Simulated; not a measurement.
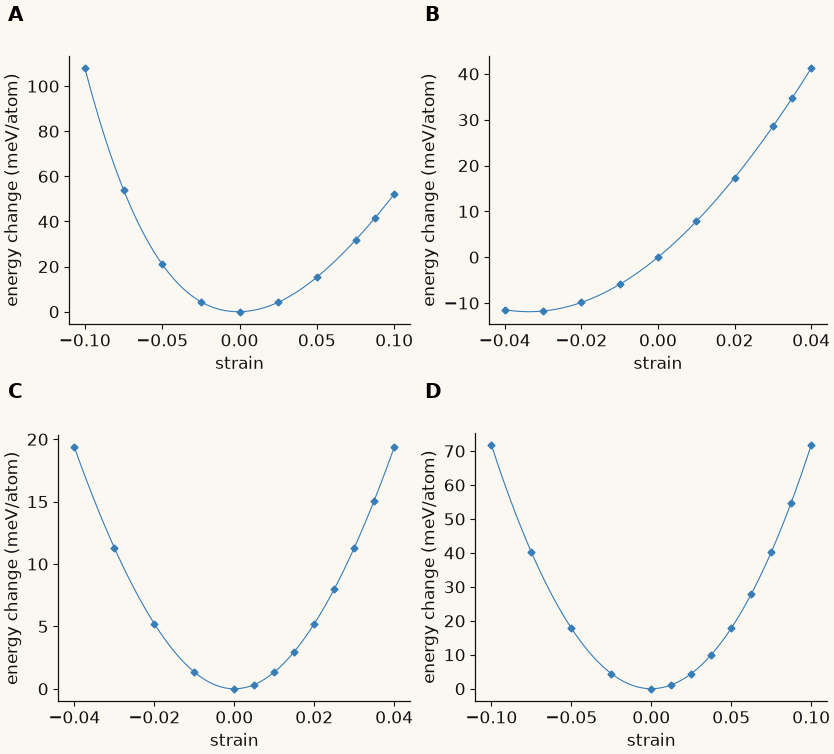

Each panel shows the energy change against strain for one of these solids: Al₃GaN₄, P-43m (No. 215), 10.7 Å³/atom, strain pattern [0, 0, 0, 0, 1, 0]; Ge, I4_1/amd (No. 141), 18.5 Å³/atom, strain pattern [0, 0, 1, 0, 0, 0]; Ta, Im-3m (No. 229), 18.0 Å³/atom, strain pattern [1, -1, 0, 0, 0, 0]; Ti, P6_3/mmc (No. 194), 17.7 Å³/atom, strain pattern [0, 0, 1, 0, 0, 0].

Computed with an electronic-structure code: homogeneous strain of a crystal along one Voigt pattern with engineering shear, fractional coordinates fixed, by plane-wave density functional theory with PAW datasets, free energies less that of the undisturbed cell, pressure positive in compression; scalar-relativistic. Level: PBEsol, no spin polarisation.

Which panel belongs to which solid?

A is Ge (energy change from 0 meV/atom to 108 meV/atom); B is Ti (energy change from −11.75 meV/atom to 41.27 meV/atom); C is Ta (energy change from 0.00 meV/atom to 19.34 meV/atom); D is Al₃GaN₄ (energy change from 0.00 meV/atom to 71.76 meV/atom).

For Ge, limits of the calculation: reference crystal is not relaxed.

For Ta, limits of the calculation: reference crystal is not relaxed.

For Ti, limits of the calculation: reference crystal is not relaxed.

Cost: 38 of the runs behind this (PBEsol single point) took 2.1 to 20 s of wall time each (median 8.3 s), on 1 to 2 threads of various AMD EPYC, Arm Neoverse and Intel Xeon processors. Launch command of the longest: `dft run input.yaml --threads 1 --pin off --max-ram 2560MiB --backend cpu --events-out ev --progress --plain --runs-dir out`. The hosts were shared with other jobs. The program was a development build.
